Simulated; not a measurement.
**SiO$_{2}$: density, localisation and related maps**

Input

```
crystal:
  lattice:
    - [-4.9204904423, 4.2708921521, 2.5517028507]
    - [4.9204904423, -4.2708921521, 2.5517028507]
    - [4.9204904423, 4.2708921521, -2.5517028507]
  atoms:
    - { symbol: Si, position: [0.8502787826, 0.5924986009, 0.4420126942] }
    - { symbol: Si, position: [0.1504859067, 0.4082660884, 0.5579873058] }
    - { symbol: Si, position: [0.8502787826, 0.9082660884, 0.7577801817] }
    - { symbol: Si, position: [0.1504859067, 0.0924986009, 0.2422198183] }
    - { symbol: O, position: [0.9227252684, 0.7685049593, 0.2721995707] }
    - { symbol: O, position: [0.4963053886, 0.6505256976, 0.7278004293] }
    - { symbol: O, position: [0.9227252684, 0.1505256976, 0.6542203091] }
    - { symbol: O, position: [0.4963053886, 0.2685049593, 0.3457796909] }
    - { symbol: O, position: [0.9233159158, 0.7735950658, 0.64972085] }
    - { symbol: O, position: [0.1238742159, 0.2735950658, 0.35027915] }
    - { symbol: O, position: [0.0620295879, 0.5620295879, 0.5] }
    - { symbol: O, position: [0.0620295879, 0.0620295879, 0.0] }
basis:
  ecutwfc: 500
kpoints:
  mp_grid: { grid: [6, 6, 6] }
  band_path:
    path:
      - [[0.0, 0.0, 0.0], [-0.5, 0.5, 0.5], [-0.56165225, 0.56165225, 0.43834775]]
      - [[-0.43834775, 0.43834775, -0.43834775], [0.0, 0.0, 0.0], [-0.31723314, -0.31723314, 0.31723314]]
      - [[-0.68276686, 0.31723314, 0.68276686], [-0.5, 0.5, 0.5]]
      - [[0.0, 0.0, 0.0], [-0.5, 0.0, 0.5], [-0.75, 0.25, 0.25], [-0.5, 0.0, 0.0], [0.0, 0.0, 0.0], [-0.5, 0.5, 0.0], [-0.75, 0.25, 0.25]]
    npoints: 10
hamiltonian:
  xc: r2scan
scf:
  occupations: { method: gaussian, width: 0.02 }
  n_extra_bands: 30
output:
  forces: true
  stress: true
  eigenvalues: true
  populations: true
  dos: { projected: true, de: 0.02, nscf_kmesh: { grid: [9, 9, 9] } }
  bader: false
  write_density: true
  write_potential: true
  elf: true
  volumetric_format: npy
```

Launched as:

```sh
dft run input.yaml --threads 2 --pin off --max-ram 5120MiB --backend cpu --events-out ev --progress --plain --runs-dir out
```

Below, planes, directions and counts refer to the conventional cell (a = 9.84 Å, b = 8.54 Å, c = 5.10 Å, α = 90.00°, β = 90.00°, γ = 90.00°).

Space group Ima2.

Theory: DFT r2SCAN, scalar-relativistic, plane waves, PAW.

The density is the valence pseudo-density of a PAW calculation; it isn't the true density close to the nuclei.

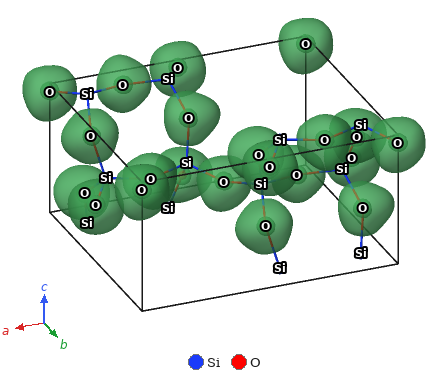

Figure 1. Isosurface of the electron localisation function at 0.65 (green), seen at an oblique angle. Only the valence region is drawn (cores and ρ < 0.01 e/Å³ removed). Sticks mark near contacts.

Q: Where are the electrons localised?

A: The surface consists of 16 regions on O in which the atom's valence shell and bonds are merged, counted in one cell of 24 atoms. Regions shared between cells count once. Profiles from the grid: Si–O (1.60 Å): the ELF peaks at about 0.85 between the atoms; a short, strongly polar bond.

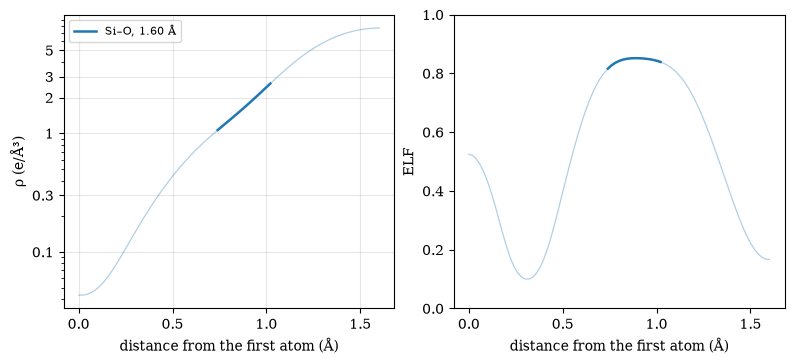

Figure 2. Valence charge density (pseudo) and ELF along straight lines between neighbouring atoms. Thin, pale parts lie inside the atomic spheres.

Q: What kind of bonding do the profiles show?

A: Si–O (1.60 Å): ρ is about 1.3 e/Å³ halfway; the ELF peaks at about 0.85 between the atoms; a polar covalent bond.

Q: Does the calculation make it a metal, or give it a gap?

A: It is gapped, with a Kohn–Sham gap of 6.5 eV at the computed k-points (the band edges may lie off the mesh, which would make the gap smaller).

The r2SCAN single point behind this (12 atoms in its input) took 5.4 min on 2 threads of Arm Neoverse V1, with a peak memory of 1.9 GiB. The host was shared, and the program was a development build.
